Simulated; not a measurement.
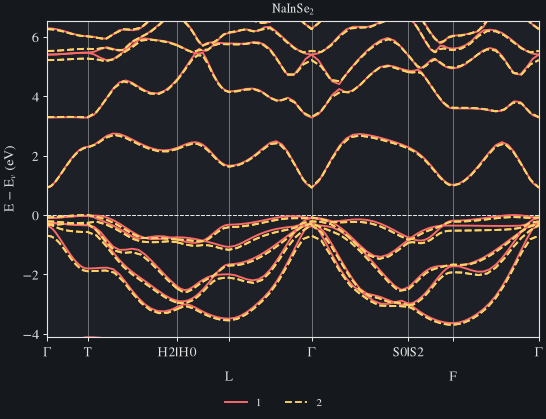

Band structures of NaInSe₂, space group R-3m, 4 atoms in the cell, by two methods on the same cell. Each is counted from its own valence-band top.

Which curve is which? The methods: PBEsol, PBE+SOC.

1 is PBEsol; 2 is PBE+SOC. PBEsol gives a gap of 0.93 eV along the path and PBE+SOC gives a gap of 0.93 eV along the path. Spin-orbit coupling splits levels that are degenerate without it.

Settings. PBEsol: DFT PBEsol, scalar-relativistic, plane waves, PAW, no spin polarisation, 9×9×9 k mesh, 420 eV cutoff, Gaussian smearing of 0.02 eV. PBE+SOC: DFT PBE, spin-orbit coupling, plane waves, PAW, 9×9×9 k mesh, 420 eV cutoff.

Timing: of two timed runs behind this (inputs of 4 atoms), the shorter took 74 s of wall time and the longer 3.3 min, on one thread (processor not recorded). The program was a development build.
